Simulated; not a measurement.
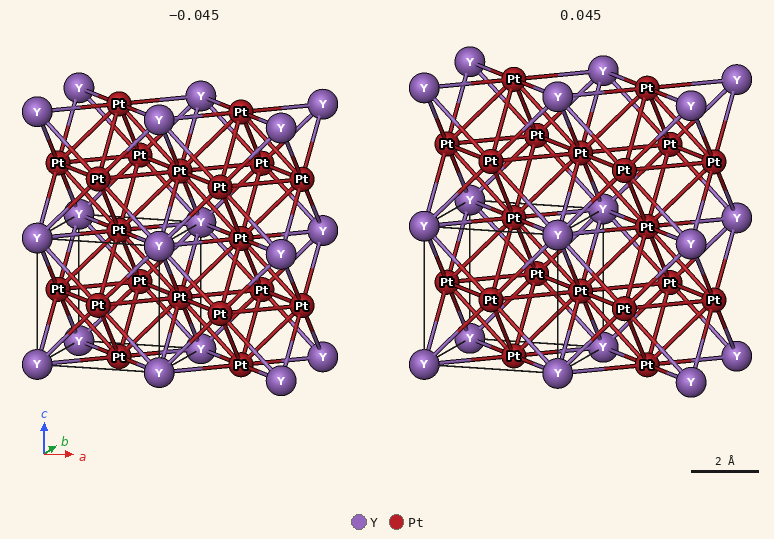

Solid YPt$_{3}$ (set up in Pm-3m), under equal strain along all axes (cell held, atoms fixed by symmetry), with energies (extrapolated to zero smearing) counted from the relaxed crystal, which is the row at zero. The picture shows the first and the last member. Style: ball-and-stick. Shown: the cell of the calculation, repeated 2 × 1 × 2 with one cell outlined, slightly off an axis.

Computed with an electronic-structure code: DFT PBEsol, scalar-relativistic, plane waves, PAW. Settings: plane-wave cutoff 420 eV; k-point mesh 14 × 14 × 14; occupations gaussian; smearing width 0.1 eV; no spin polarisation.

```tsv
strain	energy (meV/atom)	a (Å)
−0.045	225.73	3.879
−0.03	94.25	3.940
−0.015	22.27	4.001
0.0	0.00	4.062
0.015	19.19	4.123
0.03	?	?
0.045	155.30	4.245
```

Question: Estimate the missing row from the others, and compare with the calculation.

Answer: A parabola through three neighbouring rows (0.0, 0.015, 0.045) gives, with Lagrange weights, (−0.3333)(0.00) + (1.0000)(19.19) + (0.3333)(155.30) = 70.95 meV/atom. The calculation gives 72.92 meV/atom (a = 4.184 Å). The estimate is 1.97 meV/atom too low. From the first member to the last: Pt–Y 2.743 → 3.001 Å, Pt–Pt 2.743 → 3.001 Å.

The whole series:

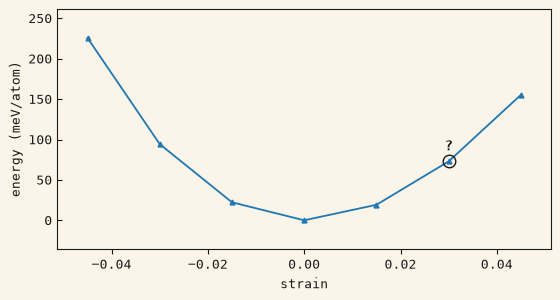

Each member starts from this one structure; whether another phase lies lower wasn't checked.

Cost: 7 of the runs behind this (PBEsol single point; inputs of 4 atoms) took 3.4 to 12 s of wall time each (median 3.9 s), on one thread of AMD EPYC 9R45 (Zen 5) or Arm Neoverse V2. Launch command: `dft run input.yaml --threads 1 --pin off --max-ram 2560MiB --backend cpu --events-out ev --progress --plain --runs-dir out`. The hosts were shared, so the times are rough. The program was a development build.
